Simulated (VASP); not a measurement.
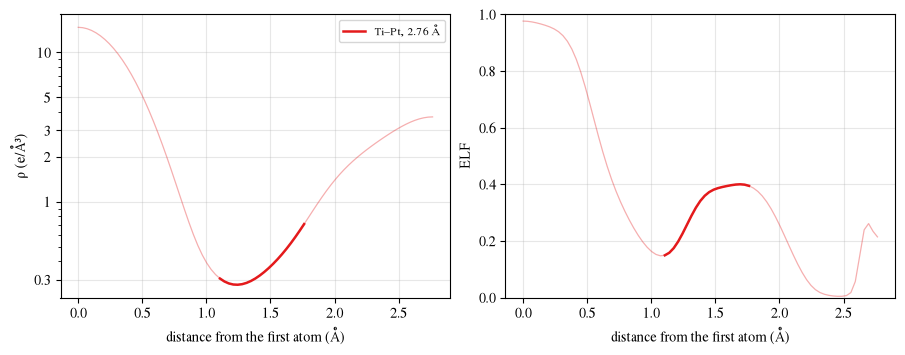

The picture shows: TiPt. Valence charge density (pseudo) and electron localisation function along straight lines between neighbouring atoms. Thin, pale parts lie inside the atomic spheres.

Space group Pm-3m; computed pressure about −13 GPa in this cell.

Method: Kohn-Sham DFT of a periodic cell, LDA, VASP PAW LDA potentials, recommended (VASP).

In a PAW calculation such maps are meaningful between the atoms, not at the nuclei.

### What can be read from the curves?

Ti–Pt (2.76 Å): ρ at the midpoint is about 0.31 e/Å³; the ELF is about 0.35 at the midpoint.

Run time: the LDA single point behind this (2 atoms in its input) took 11 s (wall time) on one MPI rank of Intel Xeon Platinum 8488C (Sapphire Rapids). The host was shared, so the time is rough.
